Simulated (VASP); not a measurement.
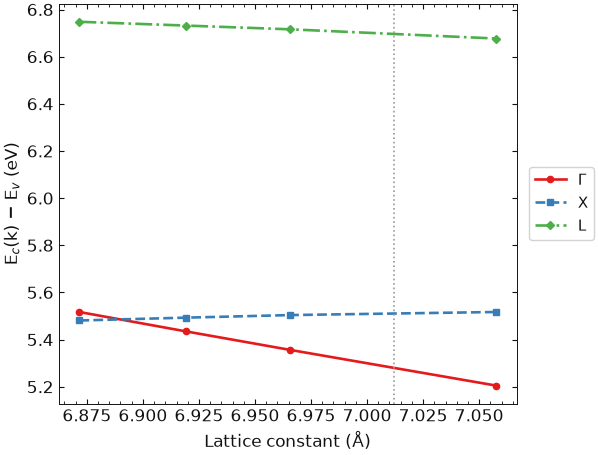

Lowest conduction level at each named k point, counted from the valence-band top at X. One run is left out (dotted line).

System: fluorite-type SrCl$_{2}$, space group Fm-3m (No. 225), 3 atoms in the primitive cell. The cell is scaled uniformly. Computed with VASP 6.6.1: PBE with D3(BJ) dispersion, VASP PAW PBE potentials, release 64 (Sr_sv, Cl), no spin polarisation, no spin-orbit coupling, 6×6×6 k mesh, 520 eV cutoff, Gaussian smearing of 0.02 eV.

| cell | Γ (eV) | X (eV) | L (eV) | pressure (GPa) |
| --- | --- | --- | --- | --- |
| a = 6.872 Å | 5.52 | 5.48 | 6.75 | 1.6 |
| a = 6.919 Å | 5.44 | 5.49 | 6.73 | 0.7 |
| a = 6.966 Å | 5.36 | 5.50 | 6.72 | −0.1 |
| a = 7.057 Å | 5.21 | 5.52 | 6.68 | −1.4 |

> Estimate the values at a = 7.012 Å.

Fits through the other points against the logarithm of the volume give 5.28 eV at Γ, 5.51 eV at X and 6.70 eV at L (straight lines). The run itself gives 5.28, 5.51 and 6.70 eV, within 0.01 eV of the estimates.

> What are the deformation potentials dE/d ln V?

Straight lines against ln V have slopes of −3.9 eV at Γ, +0.5 eV at X and −0.9 eV at L.

LDA, GGA and most meta-GGA functionals understate gaps.

Run times: 5 timed runs behind this (PBE+D3(BJ) equation of state; inputs of 3 atoms) took 28 to 54 s of wall time each (median 38 s), on one MPI rank of Intel Xeon Platinum 8375C (Ice Lake). Launch command: `mpirun -np 1 vasp_std > vasp.out`. The hosts were shared with other jobs.
